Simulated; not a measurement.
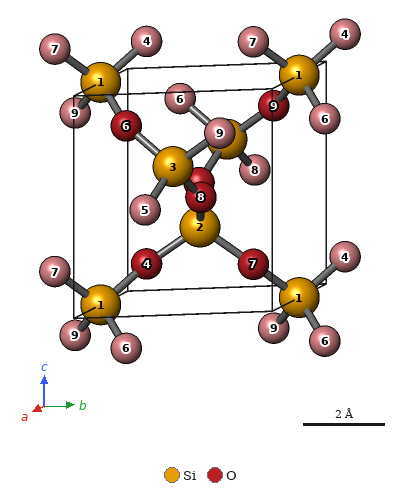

Figure 1. The input geometry (ball-and-stick view of the cell of the calculation, seen slightly off an axis; neighbours outside the cell are drawn fainter; atoms are numbered from 1 in the order of the input). An atom can appear more than once, as a periodic image. Near neighbours in the periodic cell (some may lie outside the picture): Si has 4 O at 1.62 Å; O has 2 Si at 1.62 Å.

## SiO2: geometry relaxation

System: SiO2 (P6₂22, 9 atoms in the cell).
Method: DFT PBE, scalar-relativistic, plane waves, PAW, no spin polarisation.

The structure derives from an entry of the Crystallography Open Database. Figures and captions count atoms from 1; the log counts them from 0 in places.

**Log**
```
Engine: dft, aarch64-unknown-linux-gnu
Pseudopotentials: kind: paw
Pseudopotential: Si, paw, valence charge 4, recommended cutoff 420 eV (normal), Si.paw
Pseudopotential: O, paw, valence charge 6, recommended cutoff 420 eV (normal), O.paw
Functional definition: PBE
  parameter kappa = 0.804
  parameter beta = 0.06672455060314922
  exchange = pbe_x(kappa = kappa, mu = beta*pi^2/3)
  correlation = pbe_c(beta = beta)
Crystal: 9 atoms, lattice volume = 126.038 Å³
Basis set: ecut = 420 eV, 2485 PW (Γ), exchange–correlation on 72×72×80 points (8 copies of the dense FFT grid, shifted against one another)
Bands: 33, of which v1, the nominal top of the filled ones, is band 24 counted from 1 (23 counted from 0)
Symmetry: 12 space group operations
Space group: P6222 (ITA 180), of the structure as read, at distance tolerance 5.0e-5 Å
k-points: 21 of 144 (time reversal used)
Non-local potential: Si, projectors of the file, l = 0: 2, l = 1: 2, l = 2: 2
Non-local potential: O, projectors of the file, l = 0: 2, l = 1: 2, l = 2: 1
PAW form: soft (Blöchl's): semilocal exchange-correlation on the pseudo side does not see the compensation charge
PAW one-centre angular grid: Si, 110 points (default); XC on 64 Gauss nodes
PAW one-centre angular grid: O, 110 points (default); XC on 64 Gauss nodes
Initial density: superposition of atomic densities (neutral atoms: chi_scale 0, normalization atom), corrected by the library's trained network
Initial wavefunctions: pseudopotential atomic-orbital guess
Functional: x = pbe(κ = 0.804, μ = 0.2195149727645171), c = pbe(β = 0.06672455060314922)
SCF iter   1: F=—  HF=-5322.189535 eV  |F-HF|=—  |Δ(HF+E_count)|=         —  Δρ=1.67e-3  dr2=2.21e-3  ethr=1.77e-3  ⟨swp⟩=7.0  Hψ=3712  notcnv=0  defer=1
preconditioner: auto → Resta (q_TF=auto, 2.323 Å⁻¹)  ε∞=2.9  [insulator: Δε(μ)=5.540 eV  Ē_g=16.580 eV  σ=0.020 eV  W_gap=1.00  n_scr=22 (ndim 8)  ℏωp=22.9 eV  f_vac=0.198  D(μ)=0.00/eV (n_scr^D=0)  ε∞_Penn≈2.9]
SCF iter   2: F=—  HF=-5322.192008 eV  |F-HF|=—  |Δ(HF+E_count)|=   2.47e-3  Δρ=5.66e-4  dr2=1.89e-4  ethr=4.60e-6  ⟨swp⟩=3.1  Hψ=1768  notcnv=0  defer=46
SCF iter   3: F=—  HF=-5322.192419 eV  |F-HF|=—  |Δ(HF+E_count)|=   4.11e-4  Δρ=2.16e-4  dr2=3.75e-5  ethr=3.93e-7  ⟨swp⟩=3.0  Hψ=1218  notcnv=0  defer=46
SCF iter   4: F=—  HF=-5322.192435 eV  |F-HF|=—  |Δ(HF+E_count)|=   1.60e-5  Δρ=3.81e-5  dr2=1.73e-6  ethr=7.81e-8  ⟨swp⟩=2.0  Hψ=1026  notcnv=0  defer=46
SCF iter   5: F=—  HF=-5322.192436 eV  |F-HF|=—  |Δ(HF+E_count)|=   1.61e-6  Δρ=9.91e-6  dr2=1.33e-7  ethr=3.61e-9  ⟨swp⟩=2.9  Hψ=1297  notcnv=0  defer=46
SCF iter   6: F=-5322.192436 eV  HF=-5322.192436 eV  |F-HF|=6.70e-9  |Δ(HF+E_count)|=   1.05e-7  Δρ=2.20e-6  dr2=7.90e-9  ethr=2.08e-10  ⟨swp⟩=14.7  Hψ=4946  notcnv=0
SCF 1 converged in 6 iterations: F = -5322.192436 eV  dr2 = 7.90e-9
  greatest PAW one-centre occupation: 0.860 electrons in one spin orbital (limit 2), on the O atom at site 8 (counted from 0), in its partial waves of l = 0
relax step   1: F+E_penalty+E_count = -5322.19243642 eV  Δ(F+E_penalty+E_count) = +0.000e0 eV  max|allowed force component| = 3.331e-3 eV/Å  Δτ_max = 0.0000 Å  P = +0.027 GPa  Ω = 126.038 Å³  (6 SCF iters, dr2 threshold 1.00e-7 eV, accepted)
Initial density: handed on by an earlier stage of this run
Initial wavefunctions: pseudopotential atomic-orbital guess (no wavefunctions were taken with the density)
iter 1 solved again at ethr=2.07e-7 eV; its pass at ethr=3.10e-3 eV (dr2=9.96e-5 eV) is discarded
SCF iter   1: F=—  HF=-5322.192501 eV  |F-HF|=—  |Δ(HF+E_count)|=         —  Δρ=2.17e-6  dr2=4.46e-9  ethr=2.07e-7  ⟨swp⟩=3.3  Hψ=5753  notcnv=0
eigensolver tolerance schedule: the retry pair's looser diagonalisation over-reported the residual by 22348.04 of it (diagonalisation noise at an unbounded share of the residual, at the tolerance the schedule requests for it); recorded, not acted on — ethr = c·dr2/N_el stays at c = 1.0e-1
preconditioner: auto → Resta (q_TF=auto, 2.323 Å⁻¹)  ε∞=2.9  [insulator: Δε(μ)=5.554 eV  Ē_g=16.591 eV  σ=0.020 eV  W_gap=1.00  n_scr=22 (ndim 8)  ℏωp=22.9 eV  f_vac=0.196  D(μ)=0.00/eV (n_scr^D=0)  ε∞_Penn≈2.9]
SCF iter   2: F=—  HF=-5322.192436 eV  |F-HF|=—  |Δ(HF+E_count)|=   6.50e-5  Δρ=1.59e-6  dr2=4.42e-9  ethr=9.28e-12  ⟨swp⟩=4.1  Hψ=1873  notcnv=0
SCF iter   3: F=—  HF=-5322.192436 eV  |F-HF|=—  |Δ(HF+E_count)|=   4.82e-9  Δρ=8.05e-7  dr2=1.27e-9  ethr=9.21e-12  ⟨swp⟩=2.0  Hψ=991  notcnv=0
SCF iter   4: F=—  HF=-5322.192436 eV  |F-HF|=—  |Δ(HF+E_count)|=   2.29e-9  Δρ=4.93e-7  dr2=2.08e-10  ethr=2.66e-12  ⟨swp⟩=2.0  Hψ=1072  notcnv=0
SCF iter   5: F=-5322.192436 eV  HF=-5322.192436 eV  |F-HF|=6.28e-11  |Δ(HF+E_count)|=  2.64e-11  Δρ=1.90e-7  dr2=2.70e-11  ethr=1.00e-12  ⟨swp⟩=7.1  Hψ=3337  notcnv=0
SCF 2 converged in 5 iterations: F = -5322.192436 eV  dr2 = 2.70e-11
relax step   2: F+E_penalty+E_count = -5322.19243642 eV  Δ(F+E_penalty+E_count) = -2.124e-9 eV  max|allowed force component| = 3.342e-3 eV/Å  Δτ_max = 0.0000 Å  P = +0.027 GPa  Ω = 126.038 Å³  stress off target by 2.93e-2 GPa  SCF on the basis re-selected at this cell (its energy is not comparable with the rows above)  (5 SCF iters)
```

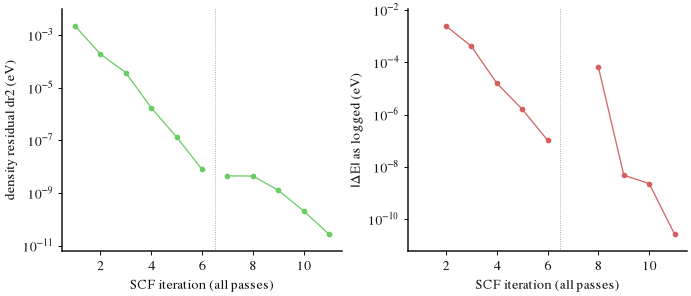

Figure 2. Convergence of the self-consistent field: density residual dr2 and size of the energy change against the SCF iteration. The dotted lines part the SCF passes of the relaxation: geometry steps, rejected trials and re-solves on a re-selected basis. The passes take 6 and 5 iterations.

```
basis re-selected at this cell: Δ(F+E_penalty+E_count) = -2.124e-9 eV, ΔP = -0.000 GPa vs the last step (what re-selecting the basis moved, of the pressure what is left beyond the Pulay correction that the steps carried, after the strain that the cell walked since its last selection, with what the two solves' SCF thresholds leave and, on support functions, any second-order correction that the steps lacked; it is no measure of the basis error at this ecutwfc). This SCF's stress stands 2.93e-2 GPa from its target on what of the cell is left free (relax.cell.stress_tol is 5.00e-2 GPa) and its largest allowed force component is 3.34e-3 eV/Å (relax.f_tol is 5.00e-3 eV/Å): within both
SCF converged after 5 iterations
Free energy (F): -5322.192436 eV
Harris-Foulkes:  -5322.192436 eV  (|F-HF|=6.28e-11)
Internal energy: -5322.192436 eV  (E = F + TS)
E sigma→0 (E₀):  -5322.192436 eV
Fermi energy:    4.417111 eV
--- Per-component energies (eV) ---
  E_band       = -250.155742
  E_kinetic    = 1204.589426
  E_local      = -3193.771420  (includes V_loc(G=0)·N_el)
  E_nonlocal   = 359.429559
  E_hartree    = 1159.417688
  E_xc         = -611.461517
  E_vxc        = -709.565046  (∫ρ·V_xc dr)
  E_paw        = -2493.639047  (= ΣΔE_a)
  E_vpaw       = -229.689347  (= ΣTr[D̂ρ^β])
  E_aug_tail   = 0.015598  (compensation charges beyond the density's cutoff)
  E_ewald      = -1746.772723
  E_smearing   = -0.000000  (= −TS)
  E_closure    = 0.000000  (closes the sum)
  Σ components = -5322.192436   (vs F -5322.192436, Δ=0.00e0)
--- Forces (eV/Å), atoms counted from 1 ---
  atom   1  Si    -0.00000000     0.00000000     0.00000000
  atom   2  Si    -0.00000000     0.00000000    -0.00000000
  atom   3  Si    -0.00000000    -0.00000000     0.00000000
  atom   4  O      0.00289442     0.00167110     0.00000000
  atom   5  O      0.00000000     0.00334219     0.00000000
  atom   6  O     -0.00289442     0.00167110    -0.00000000
  atom   7  O     -0.00289442    -0.00167110     0.00000000
  atom   8  O     -0.00000000    -0.00334219     0.00000000
  atom   9  O      0.00289442    -0.00167110    -0.00000000
  max |Σ_I F_I| component: 1.63e-17 eV/Å
--- Stress (GPa, compression-positive) ---
        0.025373       0.000000       0.000000
        0.000000       0.025373       0.000000
        0.000000       0.000000       0.029256
  P = ⅓ Tr σ = 0.0267 GPa (0.267 kbar)
--- Band table (eV; the first three rows and the last of 21) ---
  k-point 0: bands = ["-17.6293", "-16.2159", "-16.2159", "-15.6321", "-15.6013", "-15.6013", "-6.8300", "-6.8300", "-4.0225", "-3.7127", "-3.6191", "-3.6191", "-1.1694", "-1.1094", "-1.1094", "-0.8539", "-0.0275", "-0.0187", "-0.0187", "0.6794", "0.6794", "1.2025", "1.2025", "1.4631", "7.1938", "10.5016", "10.5016", "10.7516", "10.7516", "11.4318", "12.5322", "13.7173", "14.4350"]
  k-point 1: bands = ["-17.5204", "-16.7443", "-15.7694", "-15.6264", "-15.6042", "-15.6031", "-7.6722", "-5.7306", "-4.0782", "-3.9795", "-3.9598", "-3.1678", "-1.1811", "-1.0621", "-0.8938", "-0.6941", "-0.2774", "-0.1293", "-0.0445", "0.0671", "0.7267", "1.1673", "1.5263", "1.5779", "7.7448", "10.1958", "10.2401", "10.6775", "11.4195", "11.8140", "12.2358", "13.5066", "13.7288"]
  k-point 2: bands = ["-17.2092", "-17.2092", "-15.6142", "-15.6142", "-15.6045", "-15.5881", "-7.9932", "-4.6792", "-4.6792", "-4.1213", "-4.1213", "-2.9369", "-1.0135", "-1.0135", "-0.7767", "-0.4229", "-0.4229", "-0.3782", "-0.3782", "-0.1167", "0.5305", "1.3530", "1.6387", "1.6387", "9.0177", "9.0177", "10.0668", "11.3204", "11.3204", "12.1038", "12.7528", "12.7528", "13.4288"]
  k-point 20: bands = ["-17.1508", "-16.5138", "-16.5138", "-15.6428", "-15.6256", "-15.6256", "-6.2610", "-6.2610", "-5.1569", "-3.5699", "-3.5699", "-3.3775", "-1.5319", "-1.1649", "-1.1649", "-0.4172", "-0.2770", "-0.2770", "0.6545", "0.6545", "0.7688", "0.8036", "1.0041", "1.0041", "9.8198", "11.0337", "11.0337", "11.2415", "11.5104", "11.5104", "11.9925", "11.9925", "13.0123"]
--- Relaxed structure (1 steps of the walk, 1 accepted, 1 SCFs on fresh bases) ---
  F+E_penalty+E_count = -5322.19243642 eV   max|allowed force component| = 3.342e-3 eV/Å   (the final SCF, on the basis selected at the relaxed cell)
  cell:  # Å, volume = 126.0385 Å³
    - [5.104896056976321, 0.0, 0.0]
    - [-2.5524480284881603, 4.420969669020507, 0.0]
    - [0.0, 0.0, 5.5846859256]
  atoms:
    - { symbol: Si, position: [0.5, 0.0, 0.0] }
    - { symbol: Si, position: [0.5, 0.5, 0.3333333333333333] }
    - { symbol: Si, position: [0.0, 0.5, 0.6666666666666667] }
    - { symbol: O, position: [0.41592664826666664, 0.20796332413333332, 0.16666666666666666] }
    - { symbol: O, position: [0.20796332413333338, 0.41592664826666664, 0.5] }
    - { symbol: O, position: [0.7920366758666668, 0.20796332413333332, 0.8333333333333334] }
    - { symbol: O, position: [0.5840733517333334, 0.7920366758666667, 0.16666666666666666] }
    - { symbol: O, position: [0.7920366758666667, 0.5840733517333334, 0.5] }
    - { symbol: O, position: [0.20796332413333332, 0.7920366758666667, 0.8333333333333334] }
```

**Trajectory as extended XYZ (Å, eV, eV/Å), 2 frames, from step=1 to step=2**
```
9
Lattice="5.1049 0.0000 0.0000 -2.5524 4.4210 0.0000 0.0000 0.0000 5.5847" Properties=species:S:1:pos:R:3:forces:R:3 step=1 energy=-5322.19244 pressure_GPa=0.03
Si    2.5524    0.0000    0.0000    0.0000   0.0000   0.0000
Si    1.2762    2.2105    1.8616    0.0000   0.0000   0.0000
Si   -1.2762    2.2105    3.7231    0.0000   0.0000   0.0000
O     1.5924    0.9194    0.9308    0.0029   0.0017   0.0000
O     0.0000    1.8388    2.7923    0.0000   0.0033   0.0000
O     3.5124    0.9194    4.6539   -0.0029   0.0017   0.0000
O     0.9600    3.5016    0.9308   -0.0029  -0.0017   0.0000
O     2.5524    2.5822    2.7923    0.0000  -0.0033   0.0000
O    -0.9600    3.5016    4.6539    0.0029  -0.0017   0.0000
9
Lattice="5.1049 0.0000 0.0000 -2.5524 4.4210 0.0000 0.0000 0.0000 5.5847" Properties=species:S:1:pos:R:3:forces:R:3 step=2 energy=-5322.19244 pressure_GPa=0.03
Si    2.5524    0.0000    0.0000    0.0000   0.0000   0.0000
Si    1.2762    2.2105    1.8616    0.0000   0.0000   0.0000
Si   -1.2762    2.2105    3.7231    0.0000   0.0000   0.0000
O     1.5924    0.9194    0.9308    0.0029   0.0017   0.0000
O     0.0000    1.8388    2.7923    0.0000   0.0033   0.0000
O     3.5124    0.9194    4.6539   -0.0029   0.0017   0.0000
O     0.9600    3.5016    0.9308   -0.0029  -0.0017   0.0000
O     2.5524    2.5822    2.7923    0.0000  -0.0033   0.0000
O    -0.9600    3.5016    4.6539    0.0029  -0.0017   0.0000
```

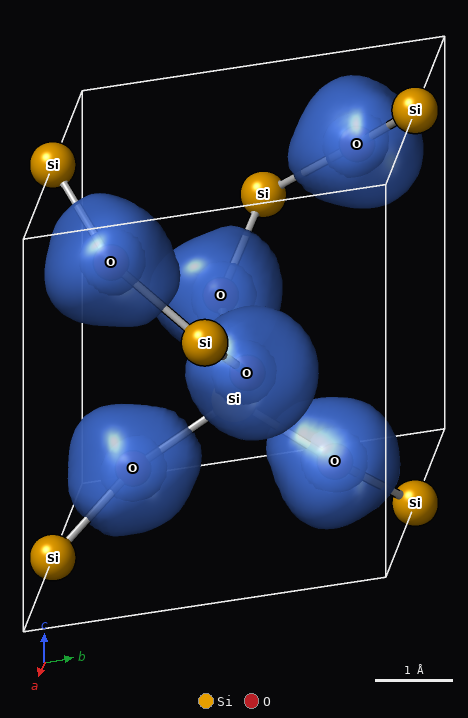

Figure 3. Isosurface of the ELF at 0.75 (blue), seen at an oblique angle. Only the valence region is drawn (cores and ρ < 0.01 e/Å³ removed). Sticks mark near contacts. The outline is the cell set on symmetry axes. Core electrons are frozen (PAW), so the fields are smoothed inside the atomic spheres.

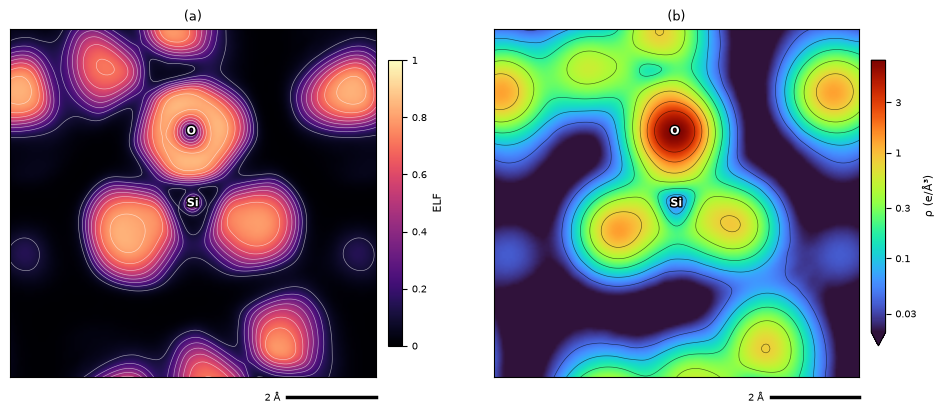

Figure 4. (a) ELF; (b) valence charge density (pseudo) on the (111) plane of the conventional cell. Atoms in the plane: Si and O. Away from the nuclei the density in this plane falls to 0.007 e/Å³ at its lowest.

This output came from the following input.

**Input file**
```yaml
crystal:
  lattice:
    - [5.104896057, 0.0, 0.0]
    - [-2.5524480285, 4.420969669, 0.0]
    - [0.0, 0.0, 5.5846859256]
  atoms:
    - { symbol: Si, position: [0.5, 0.0, 0.0] }
    - { symbol: Si, position: [0.5, 0.5, 0.3333333333] }
    - { symbol: Si, position: [0.0, 0.5, 0.6666666667] }
    - { symbol: O, position: [0.4159266483, 0.2079633241, 0.1666666667] }
    - { symbol: O, position: [0.2079633241, 0.4159266483, 0.5] }
    - { symbol: O, position: [0.7920366759, 0.2079633241, 0.8333333333] }
    - { symbol: O, position: [0.5840733517, 0.7920366759, 0.1666666667] }
    - { symbol: O, position: [0.7920366759, 0.5840733517, 0.5] }
    - { symbol: O, position: [0.2079633241, 0.7920366759, 0.8333333333] }
basis:
  ecutwfc: 420
kpoints:
  mp_grid: { grid: [6, 6, 4] }
hamiltonian:
  xc: pbe
scf:
  occupations: { method: gaussian, width: 0.02 }
output:
  forces: true
  stress: true
  eigenvalues: true
  write_density: true
  write_potential: true
  elf: true
  volumetric_format: npy
relax:
  adjacent_minimum: "off"
  f_tol: 0.005
  max_steps: 80
  cell: { stress_tol: 0.05 }
```

Run as:
```bash
dft run input.yaml --threads 2 --pin off --max-ram 5120MiB --backend cpu --events-out ev --progress --plain --runs-dir out
```

**Key numbers**

| quantity | value |
| --- | --- |
| outcome | converged |
| space group (tolerance 0.01 Å) | P6₂22 (180) |
| electrons treated | 48 |
| free energy | −5322.1924 eV |
| Fermi energy | 4.417 eV |
| gap on the k-point mesh | 5.55 eV |
| pressure | 0.03 GPa |
| final volume | 126.04 Å³ |
| largest force (length of the vector) at the end | 0.003 eV/Å |
| final cell | a = 5.105 Å, b = 5.105 Å, c = 5.585 Å, α = 90.00°, β = 90.00°, γ = 120.00° |
| hardware | 2 threads of Arm Neoverse V2, 24 GiB of memory available, shared host |
| wall time | 8.2 s (CPU time 16 s) |
| peak memory | 0.38 GiB |
